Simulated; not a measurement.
Read the following structure.

```xyz
4
Lattice="3.8789 0.0000 0.0000 0.0000 3.8789 0.0000 0.0000 0.0000 3.8789" Properties=species:S:1:pos:R:3 pbc="T T T"
Nb    0.0000    0.0000    0.0000
Rh    0.0000    1.9395    1.9395
Rh    1.9395    1.9395    0.0000
Rh    1.9395    0.0000    1.9395
```

### Say what kind of structure these coordinates give.

It has the composition NbRh3. Space group Pm-3m (No. 221), lattice primitive cubic. The structure is of the kind named Cu₃Au (L1₂) type. Cell content: 1 Nb, 3 Rh, that is 1 formula unit. Nb bonds to twelve Rh in a cuboctahedral arrangement at 2.74 Å. Rh is coordinated by eight Rh and four Nb in a cuboctahedral arrangement (2.74 Å to Rh, 2.74 Å to Nb). The bonds build a three-dimensional framework.

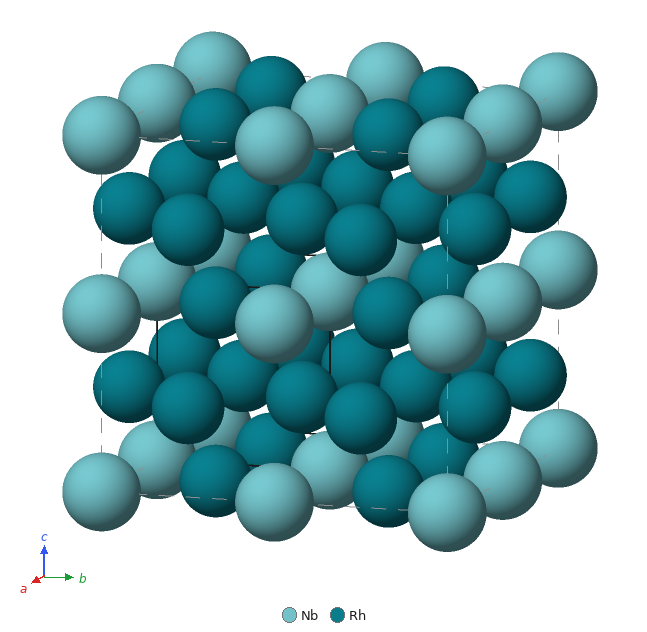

A spheres-only rendering, viewed slightly off an axis. The drawing covers 2×2×2 cells, and the solid lines enclose one conventional unit cell.

It goes back to a structure listed in the Materials Project. Earlier steps of the study may have refined or changed the cell and positions. It was the input of a calculation with the program.

Cost: the PBE single point behind this (4 atoms in its input) took 1.6 s of wall time on one thread of Arm Neoverse V1, with a peak memory of 0.3 GiB. The command was `dft run input.yaml --threads 1 --pin off --max-ram 2048MiB --backend cpu --events-out ev --progress --plain --runs-dir out`. The host was shared with other jobs. The program was a development build.
